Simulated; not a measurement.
Here is a crystal structure:

```
Nb N
1.0
     3.86265    0.00000    0.00000
     0.00000   10.31129    0.00000
     0.00000    0.00000   10.32011
Nb N
12 20
Direct
  0.00000 0.13105 0.94041
  0.00000 0.13105 0.55959
  0.00000 0.20107 0.25000
  0.50000 0.29893 0.75000
  0.50000 0.36895 0.05959
  0.50000 0.36895 0.44041
  0.50000 0.63105 0.94041
  0.50000 0.63105 0.55959
  0.50000 0.70107 0.25000
  0.00000 0.79893 0.75000
  0.00000 0.86895 0.05959
  0.00000 0.86895 0.44041
  0.00000 0.30802 0.42519
  0.00000 0.04679 0.11899
  0.00000 0.04679 0.38101
  0.00000 0.30802 0.07481
  0.00000 0.23614 0.75000
  0.50000 0.45321 0.88101
  0.50000 0.19198 0.57481
  0.50000 0.19198 0.92519
  0.50000 0.26386 0.25000
  0.50000 0.45321 0.61899
  0.50000 0.80802 0.42519
  0.50000 0.54679 0.11899
  0.50000 0.54679 0.38101
  0.50000 0.80802 0.07481
  0.50000 0.73614 0.75000
  0.00000 0.95321 0.88101
  0.00000 0.69198 0.57481
  0.00000 0.69198 0.92519
  0.00000 0.76386 0.25000
  0.00000 0.95321 0.61899
```

**What crystal do these data define?**

Formula: Nb₃N₅. Space group: Cmcm (No. 63). Lattice: base-centred orthorhombic. One cell contains 12 Nb, 20 N, 32 atoms in all. Neighbours within bonding distance: Nb 6 to 7 (mean 6.7) and N 3 to 4 (mean 3.6). Some metal-metal contacts may not be counted.

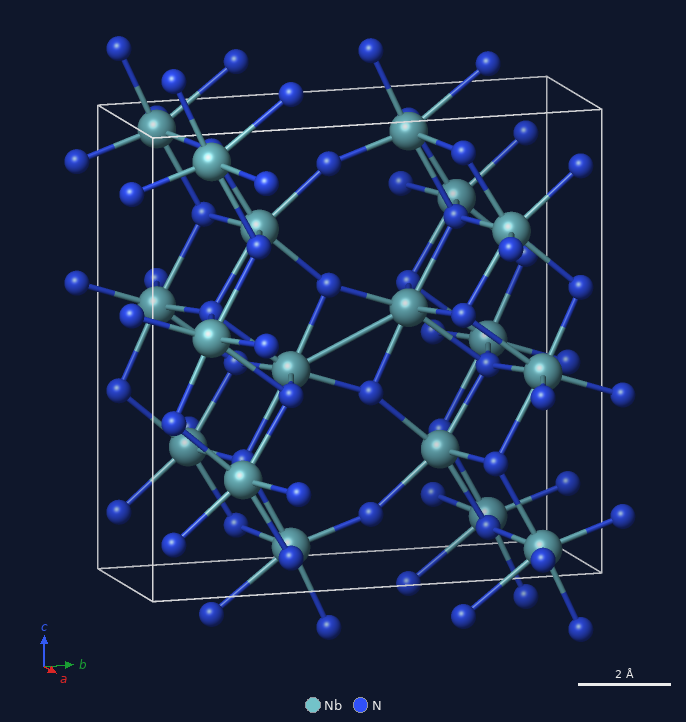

Structure drawing (ball-and-stick), viewed slightly off an axis. Atoms at the boundary of the conventional unit cell (the box) are drawn once for each face, edge or corner they touch. Some atoms of the next cells are drawn as well.

Starting structure: a structure listed in the Materials Project. Earlier steps of the study may have refined or changed the cell and positions. It went into a calculation with the program.

Cost: the r2SCAN single point behind this (16 atoms in its input) took 6 min of wall time on 4 threads of Intel Xeon at 2.5 GHz (Skylake/Cascade Lake), with a peak memory of 3.3 GiB. The command was `dft run input.yaml --threads 4 --pin off --max-ram 10240MiB --backend cpu --events-out ev --progress --plain --runs-dir out`. The host was shared, and the program was a development build.
